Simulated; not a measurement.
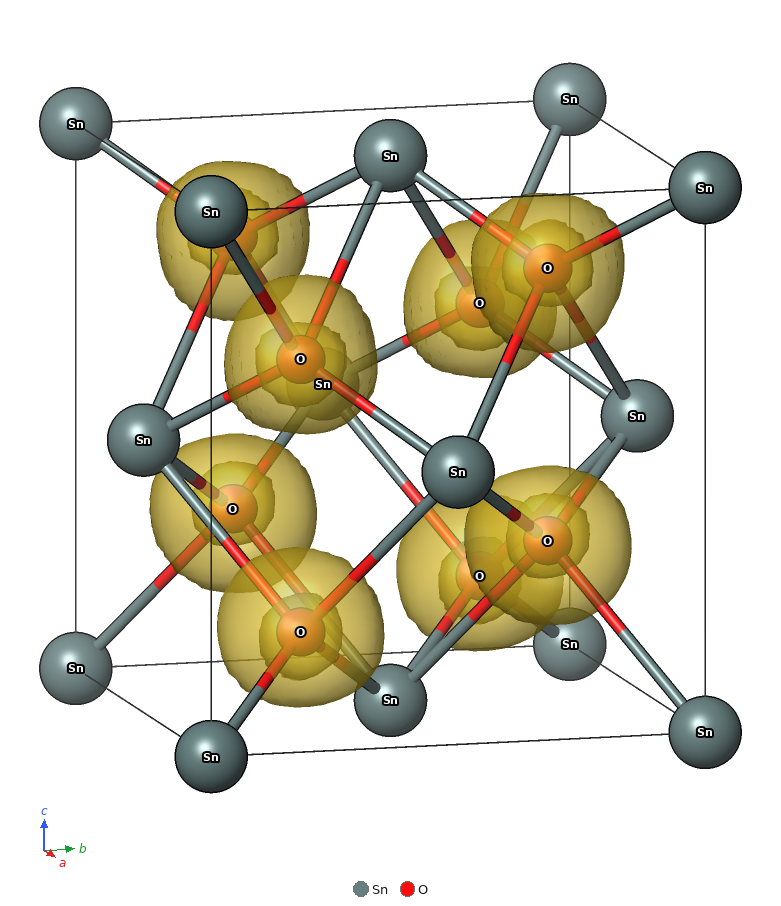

*SnO₂. Isosurface of the ELF at 0.75 (yellow), seen slightly off an axis. Only the valence region is drawn (cores and ρ < 0.01 e/Å³ removed). Sticks mark near contacts.*

Space group P4₂/nmc; a cell that goes back to a database of computed crystals (as listed there, or changed since), not necessarily the ambient phase.

Method: DFT r2SCAN, scalar-relativistic, plane waves, PAW.

> Describe the localisation domains.

The surface consists of eight regions wrapped around O (the valence shell of each), counted in one cell of 12 atoms. Any copies at cell faces, edges or corners count once.

Values along some short contacts:
Sn–O (2.02 Å): the ELF peaks at about 0.80 in the valence shell of O, 0.6 Å from its nucleus, and is about 0.25 at the midpoint (no localised pair shows between them).

> Does the calculation make it a metal, or give it a gap?

It is gapped, with a Kohn–Sham gap of 1.7 eV at the computed k-points (the band edges may lie off the mesh, which would make the gap smaller).

The r2SCAN cell relaxation behind this (12 atoms in its input) took 36 s (wall time) on 2 threads of Intel Xeon Platinum 8124M (Skylake/Cascade Lake), with a peak memory of 0.91 GiB. The host was shared, so the time is rough. The program was a development build.
